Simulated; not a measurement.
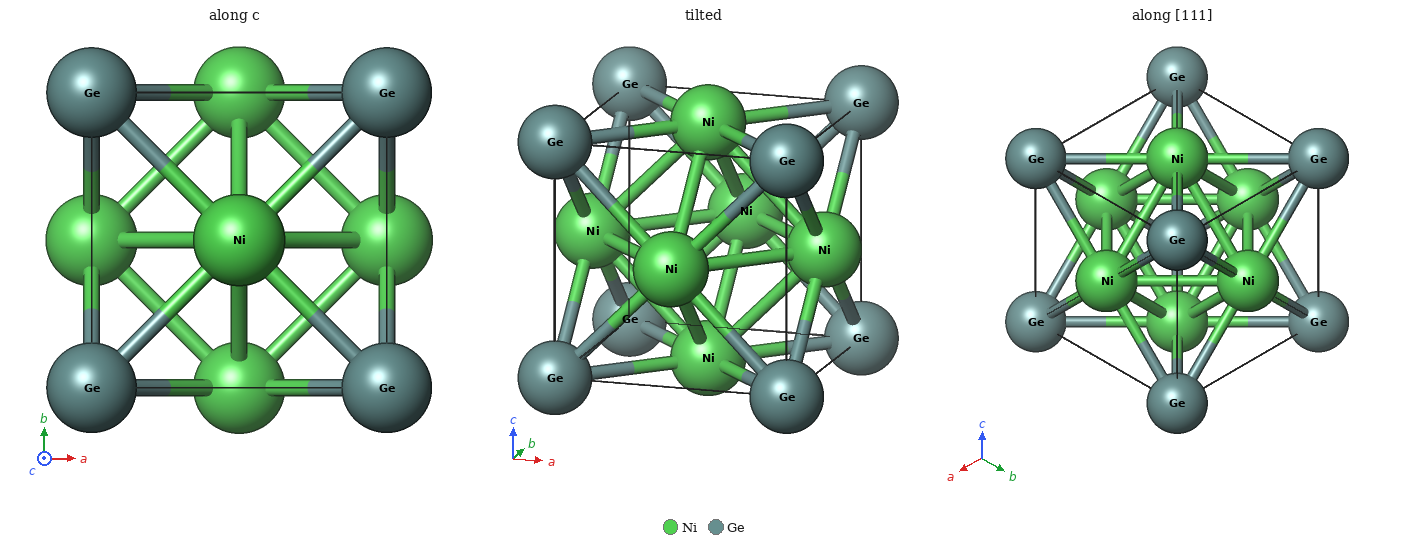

Drawn in the ball-and-stick manner and seen along the c axis, slightly off an axis and along [111]. The outline marks the conventional unit cell.

Cell dimensions are a = 3.461 Å, b = 3.461 Å, c = 3.461 Å, α = 90.00°, β = 90.00°, γ = 90.00°.

The composition is Ni3Ge.

### Which space group does it belong to?

Pm-3m (No. 221), with Ni on 3c and Ge on 1a.

### Give the prototype.

Cu₃Au (L1₂) type.

### What is the topology of the bonding, in broad terms?

The bonds build a three-dimensional framework.

Its origin is a structure listed in the Materials Project. The cell was then strained or its atoms displaced on purpose. A calculation with the program used it as input.

At this level of theory the cell isn't at rest (compressed, at 15 GPa), so its distances can differ from those at equilibrium, the more so the softer the solid.

Cost: a run of the r2SCAN single point behind this (4 atoms in its input) took 33 s of wall time on one thread of AMD EPYC (Zen 3), with a peak memory of 0.52 GiB. The host was shared, and the program was a development build.
